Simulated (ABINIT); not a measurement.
Geometry relaxation, with input and output: SiO2 (part 4 of 4)

Continued. System: SiO2 (P4₂/mnm, 6 atoms in the cell). Method: Kohn-Sham DFT of a periodic cell, PBE, JTH PAW PBE v2.0, no spin polarisation (ABINIT 10.8.3); cutoff 625.86 eV, 5×5×8 k-mesh, fermi-dirac of 0.05 eV. The structure derives from a Materials Project entry.

Geometry of the input (Å; fractional positions):
```
4.2332  0.0000  0.0000
0.0000  4.2332  0.0000
0.0000  0.0000  2.6935
Si 0.0000  0.0000  0.0000
Si 0.5000  0.5000  0.5000
O  0.8068  0.1932  0.5000
O  0.3068  0.3068  0.0000
O  0.1932  0.8068  0.5000
O  0.6932  0.6932  0.0000
```

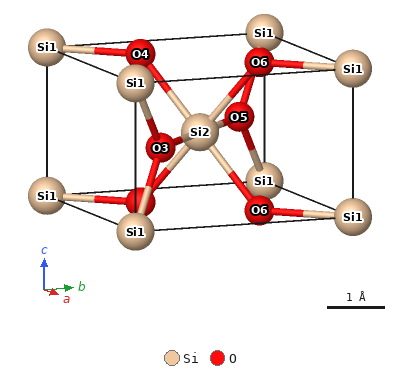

The geometry at step 3 of the log (ball-and-stick view of the cell of the calculation, seen slightly off an axis; atoms are numbered from 1 in the order of the input).

## Trajectory as extended XYZ (Å, eV, eV/Å), 6 frames, from step=0 to step=5
```
6
Lattice="4.2332 0.0000 0.0000 0.0000 4.2332 0.0000 0.0000 0.0000 2.6935" Properties=species:S:1:pos:R:3:forces:R:3 step=0 energy=-1982.01995
Si    0.0000    0.0000    0.0000    0.0000   0.0000   0.0000
Si    2.1166    2.1166    1.3467    0.0000   0.0000   0.0000
O     3.4155    0.8177    1.3467    0.0462  -0.0462   0.0000
O     1.2989    1.2989    0.0000    0.0462   0.0462   0.0000
O     0.8177    3.4155    1.3467   -0.0462   0.0462   0.0000
O     2.9343    2.9343    0.0000   -0.0462  -0.0462   0.0000
6
Lattice="4.1826 0.0000 0.0000 0.0000 4.1826 0.0000 0.0000 0.0000 2.6581" Properties=species:S:1:pos:R:3:forces:R:3 step=1 energy=-1981.98003
Si    0.0000    0.0000    0.0000    0.0000   0.0000   0.0000
Si    2.0913    2.0913    1.3291    0.0000   0.0000   0.0000
O     3.3751    0.8074    1.3291   -0.1457   0.1457   0.0000
O     1.2838    1.2838    0.0000   -0.1457  -0.1457   0.0000
O     0.8074    3.3751    1.3291    0.1457  -0.1457   0.0000
O     2.8987    2.8987    0.0000    0.1457   0.1457   0.0000
6
Lattice="4.1773 0.0000 0.0000 0.0000 4.1773 0.0000 0.0000 0.0000 2.6603" Properties=species:S:1:pos:R:3:forces:R:3 step=2 energy=-1981.97737
Si    0.0000    0.0000    0.0000    0.0000   0.0000   0.0000
Si    2.0886    2.0886    1.3301    0.0000   0.0000   0.0000
O     3.3694    0.8079    1.3301   -0.1147   0.1147   0.0000
O     1.2807    1.2807    0.0000   -0.1147  -0.1147   0.0000
O     0.8079    3.3694    1.3301    0.1147  -0.1147   0.0000
O     2.8965    2.8965    0.0000    0.1147   0.1147   0.0000
6
Lattice="4.1653 0.0000 0.0000 0.0000 4.1653 0.0000 0.0000 0.0000 2.6677" Properties=species:S:1:pos:R:3:forces:R:3 step=3 energy=-1981.97171
Si    0.0000    0.0000    0.0000    0.0000   0.0000   0.0000
Si    2.0827    2.0827    1.3338    0.0000   0.0000   0.0000
O     3.3553    0.8100    1.3338   -0.0075   0.0075   0.0000
O     1.2727    1.2727    0.0000   -0.0075  -0.0075   0.0000
O     0.8100    3.3553    1.3338    0.0075  -0.0075   0.0000
O     2.8927    2.8927    0.0000    0.0075   0.0075   0.0000
6
Lattice="4.1661 0.0000 0.0000 0.0000 4.1661 0.0000 0.0000 0.0000 2.6674" Properties=species:S:1:pos:R:3:forces:R:3 step=4 energy=-1981.97251
Si    0.0000    0.0000    0.0000    0.0000   0.0000   0.0000
Si    2.0831    2.0831    1.3337    0.0000   0.0000   0.0000
O     3.3559    0.8102    1.3337   -0.0038   0.0038   0.0000
O     1.2728    1.2728    0.0000   -0.0038  -0.0038   0.0000
O     0.8102    3.3559    1.3337    0.0038  -0.0038   0.0000
O     2.8933    2.8933    0.0000    0.0038   0.0038   0.0000
6
Lattice="4.1664 0.0000 0.0000 0.0000 4.1664 0.0000 0.0000 0.0000 2.6671" Properties=species:S:1:pos:R:3:forces:R:3 step=5 energy=-1981.97262
Si    0.0000    0.0000    0.0000    0.0000   0.0000   0.0000
Si    2.0832    2.0832    1.3336    0.0000   0.0000   0.0000
O     3.3561    0.8103    1.3336   -0.0004   0.0004   0.0000
O     1.2729    1.2729    0.0000   -0.0004  -0.0004   0.0000
O     0.8103    3.3561    1.3336    0.0004  -0.0004   0.0000
O     2.8936    2.8936    0.0000    0.0004   0.0004   0.0000
```

## Results in brief

| quantity | value |
| --- | --- |
| outcome | converged |
| space group (tolerance 0.01 Å) | P4₂/mnm (136) |
| electrons treated | 32 |
| free energy | −1981.9726 eV |
| Fermi energy | 10.535 eV |
| gap on the k-point mesh | 5.64 eV |
| pressure | 9.99 GPa |
| final volume | 46.30 Å³ |
| largest force (length of the vector) at the end | under 0.001 eV/Å |
| final cell | a = 4.166 Å, b = 4.166 Å, c = 2.667 Å, α = 90.00°, β = 90.00°, γ = 90.00° |
| hardware | 1 thread of Intel Xeon (Sapphire Rapids), 16 GiB of memory available, shared host |
| wall time | 3.4 min |
| peak memory | 0.14 GiB |

The cell is under a pressure of 10.0 GPa at this level, so it is not at its volume of zero pressure.
